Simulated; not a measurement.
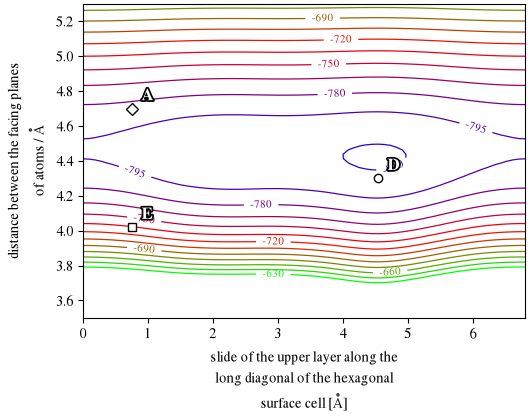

A bilayer of two Ba₂N sheets (1T type) (6 atoms in the cell). 
- The upper layer of a bilayer is slid along a line and lifted, both layers rigid.
- The first coordinate is: slide of the upper layer along the long diagonal of the hexagonal surface cell, from Ba4 above Ba3; the second: distance between the facing planes of atoms.
- The scan uses a 9 × 6 grid.
- Points are written as (first, second).
- Energies: mJ/m², counted from the two layers apart.
- The runs have no spin polarisation; a magnetic state may lie lower.
- The calculation used DFT PBE+D3(BJ), scalar-relativistic, plane waves, PAW. Settings: cutoff 420 eV, k-mesh 9×9×1, gaussian smearing 0.1 eV, no spin polarisation.

Drawn: contour lines labelled in mJ/m² (none above −630), lettered points. Between grid points the surface is interpolated.

> Is E the lowest point of the computed grid?

No. E lies 73 mJ/m² above the lowest grid point, which is at (4.54 Å, 4.30 Å).

> What kind of point is each of D, E: minimum, saddle, maximum or slope?

D: minimum; E: on a slope. (In these two coordinates alone; a stationary point may lie a little off the grid point.)

Cost: a run of the calculation behind this (6 atoms in its input) took 15 min on one thread of Arm Neoverse V2. Command: `dft run input.yaml --threads 1 --pin off --max-ram 3072MiB --backend cpu --events-out ev --progress --plain --runs-dir out`. The host was shared, so the time is rough. The program was a development build.
